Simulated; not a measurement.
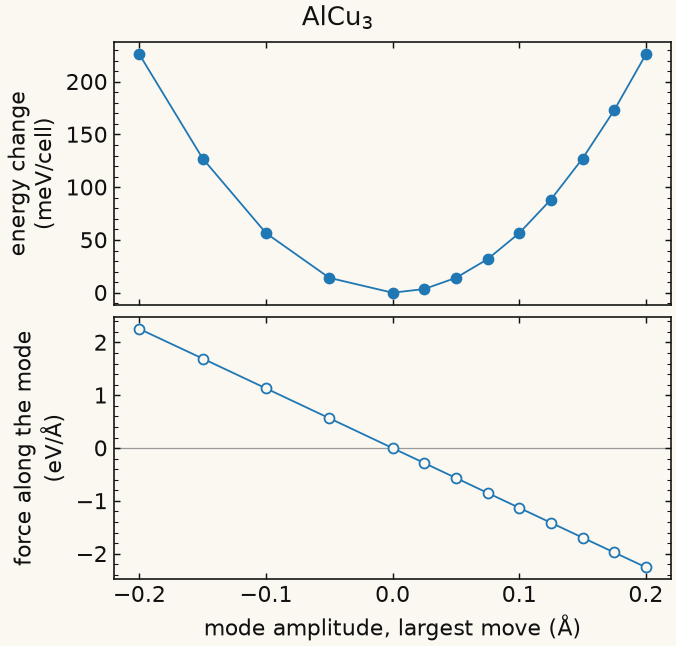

Plotted: energy change and force along the mode against mode amplitude for AlCu₃, space group Fm-3m (No. 225).

Structure:
```
CELL_PARAMETERS angstrom
0.00000 2.88347 2.88347
2.88347 0.00000 2.88347
2.88347 2.88347 0.00000
ATOMIC_POSITIONS crystal
Al 0.00000 0.00000 0.00000
Cu 0.50000 0.50000 0.50000
Cu 0.25000 0.25000 0.25000
Cu 0.75000 0.75000 0.75000
```

Displacement pattern for amplitude 1 (x, y, z for each atom, in the order of the cell):
```json
{"atom": "Al1", "x": "1.00", "y": "0.00", "z": "0.00"}
{"atom": "Cu2", "x": "0.06", "y": "0.00", "z": "0.00"}
{"atom": "Cu3", "x": "-0.24", "y": "0.00", "z": "0.00"}
{"atom": "Cu4", "x": "-0.24", "y": "0.00", "z": "0.00"}
```

Calculation: a normal mode of the cell frozen into a crystal at growing amplitude, by plane-wave density functional theory with PAW datasets, free energies less that of the undisturbed cell; scalar-relativistic. Level: PBEsol, no spin polarisation.

wave cutoff 420 eV; k mesh 14×14×14; occupations Gaussian; smearing width 0.15 eV; k shift (0, 0, 0) (mesh steps); start relaxed.

The points at mode amplitude −0.15, −0.05, 0.1 and 0.2 follow from computed ones by symmetry.

Is the given structure stable along this path?

Yes: the energy rises on both sides of the starting structure, which is therefore a minimum along this path.

How does the force along the mode vary with mode amplitude?

It falls from 2.26 eV/Å at mode amplitude −0.200 Å to −2.26 eV/Å at 0.200 Å, and changes sign near 0.000 Å.

The computed values:

| mode amplitude, largest move (Å) | energy change (meV/cell) | force along the mode (eV/Å) |
| --- | --- | --- |
| −0.200 | 225.9 | 2.26 |
| −0.150 | 127.2 | 1.69 |
| −0.100 | 56.5 | 1.13 |
| −0.050 | 14.1 | 0.57 |
| 0.000 | 0.0 | 0.00 |
| 0.025 | 3.5 | −0.28 |
| 0.050 | 14.1 | −0.57 |
| 0.075 | 31.8 | −0.85 |
| 0.100 | 56.5 | −1.13 |
| 0.125 | 88.3 | −1.41 |
| 0.150 | 127.2 | −1.69 |
| 0.175 | 173.0 | −1.98 |
| 0.200 | 225.9 | −2.26 |

Cost: 9 of the runs behind this (PBEsol single point; inputs of 4 atoms) took 2.9 to 11 s of wall time each (median 8.2 s), on 2 threads of Intel Xeon 6975P-C (Granite Rapids). Launch command: `dft run input.yaml --threads 2 --pin off --max-ram 5120MiB --backend cpu --events-out ev --progress --plain --runs-dir out`. The hosts were shared with other jobs. The program was a development build.
